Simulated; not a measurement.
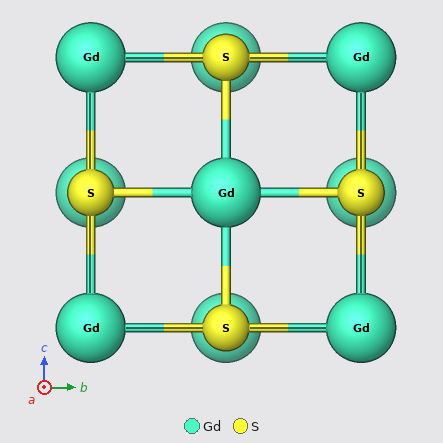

A ball-and-stick rendering, viewed along the a axis. The wireframe shows the conventional unit cell.

Edges and angles: a = 5.59 Å, b = 5.59 Å, c = 5.59 Å, α = 90.00°, β = 90.00°, γ = 90.00°.

A stick is drawn for Gd–S up to 3.52 Å (cut-off distances).

The composition is GdS.

**What lattice type does the structure have?**

Face-centred cubic.

**Which atoms are bonded to S?**

Six Gd in an octahedral arrangement at about 2.8 Å.

**How do the bonded atoms link up through the crystal?**

The bonds build a three-dimensional framework.

The structure comes from a structure listed in the Materials Project. Earlier steps of the study may have refined or changed the cell and positions. It went into a calculation with the program.

The run behind this (2 atoms in its input) needed 5.4 s on 2 threads of Arm Neoverse V1, with a peak memory of 0.41 GiB. The host was shared, so the time is rough. The program was a development build.
